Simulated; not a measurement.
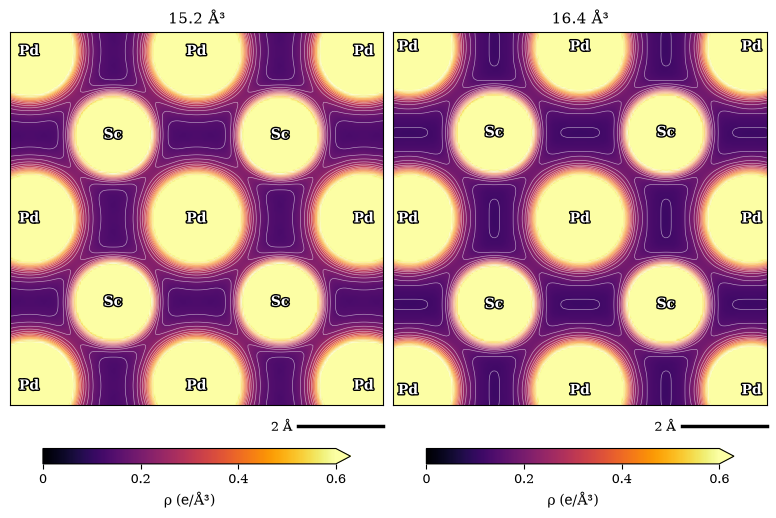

ScPd3. The valence charge density (pseudo) of cells scaled evenly to different volumes (given per atom above each panel), on the (010) plane of each (indices in the axes of the cell below), at one length scale and on one colour scale.

The calculation used Kohn-Sham DFT of a periodic cell, PBE, built-in PAW.

In a PAW calculation such maps are meaningful between the atoms, not at the nuclei.

The largest cell:

```
Pd Sc
1.0
     4.03440    0.00000    0.00000
     0.00000    4.03440    0.00000
     0.00000    0.00000    4.03440
Pd Sc
3 1
Direct
  0.50000 0.50000 0.00000
  0.50000 0.00000 0.50000
  0.00000 0.50000 0.50000
  0.00000 0.00000 0.00000
```

| volume (Å³/atom) | Sc–Pd contact in the plane (Å) | ρ at its midpoint (e/Å³) | pressure (GPa) | 
| --- | --- | --- | --- |
| 15.15 | 2.778 | 0.239 | 10.0 | 
| 15.47 | 2.797 | ? | ? | 
| 16.42 | 2.853 | 0.210 | −2.7 | 

**Estimate the missing row, and compare with the calculation.**

Over the known rows ln ρ falls by 1.72 per Å of Sc–Pd distance (the line through the two), which gives 0.231 e/Å³ at 2.797 Å; the calculation gives 0.231 e/Å³. For the pressure, a straight line in volume between the neighbouring rows gives 6.8 GPa; the calculation gives 6.3, lower because pressure rises ever faster on compression.

Time and hardware: 3 timed runs behind this (PBE single point; inputs of 4 atoms) took 1.7 to 1.8 s of wall time each, on 2 threads of Arm Neoverse V1. Launch command: `dft run input.yaml --threads 2 --pin off --max-ram 5120MiB --backend cpu --events-out ev --progress --plain --runs-dir out`. The hosts were shared with other jobs. The program was a development build.
